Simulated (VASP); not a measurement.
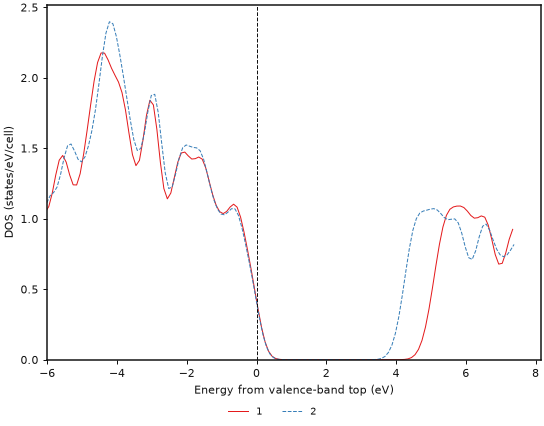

Total densities of states of layered hexagonal BN, space group P6_3/mmc (No. 194), 4 atoms in the cell (a = 2.507 Å, c = 6.574 Å (hexagonal axes)), by two methods on the same cell. The DOS curves are built from the levels of the k mesh with Gaussians 0.55 eV wide, which also blur the band edges; ripples of that width can come from the mesh. Each is counted from its own valence-band top.

Which curve is which? The methods: r2SCAN, LDA.

Answer. 1 is r2SCAN; 2 is LDA. r2SCAN gives a gap of 4.81 eV and LDA gives a gap of 4.00 eV.

Settings. r2SCAN: VASP PAW PBE potentials, release 64 (B, N), no spin polarisation, no spin-orbit coupling, 12×12×4 k mesh, 520 eV cutoff, Gaussian smearing of 0.03 eV (VASP 6.6.1). LDA: VASP PAW LDA potentials, release 64 (B, N), no spin polarisation, no spin-orbit coupling, 12×12×4 k mesh, 520 eV cutoff, Gaussian smearing of 0.03 eV (VASP 6.6.1).

Gaps are the smallest over all k points computed. The cell is at −1 GPa in r2SCAN and −5 GPa in LDA. LDA, GGA and most meta-GGA functionals understate gaps. r2SCAN: the PAW data sets were made with another functional.

Wall-clock times with 4 atoms in the input: LDA band structure, 34 s; r2SCAN band structure, 2.5 min. They ran on 2 MPI ranks of AMD EPYC 9R45 (Zen 5). Launch command: `mpirun -np 2 vasp_std > vasp.out`. Each time covers all that its run computed. The hosts were shared with other jobs, which can slow a run.
